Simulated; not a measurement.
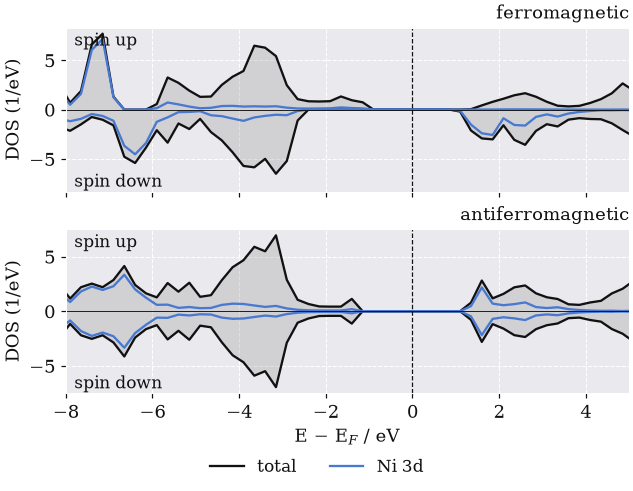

Spin-resolved densities of states of SrNiO2, space group Cmcm (No. 63), 8 atoms in the cell, a database entry, rescaled, in two magnetic states on the same cell (spin down negative; each from its own Fermi level). Method: DFT with r2SCAN, PAW plane waves, Ueff = 5.45 eV on Ni d, spin-polarised, 5×5×5 k mesh, 500 eV cutoff, Fermi-Dirac smearing of 0.1 eV.

**How does the magnetic order change the electronic structure?**

Ferromagnetic: net moment 4.0 μB, local moments 4.1 μB in all, gap 2.19 eV; antiferromagnetic: net moment 0.0 μB, local moments 4.0 μB in all, gap 2.46 eV.

**Which of these states is lowest in energy?**

The two lowest lie within 2 meV an atom, the ferromagnetic one lower, which is too close to call at this level.

The atoms aren't at rest in this cell (largest force 0.7 eV/Å), so the relaxed material can differ.

Of two timed runs behind this (inputs of 8 atoms), the shorter took 2.4 min of wall time and the longer 2.6 min, on one thread (processor not recorded). The program was a development build.
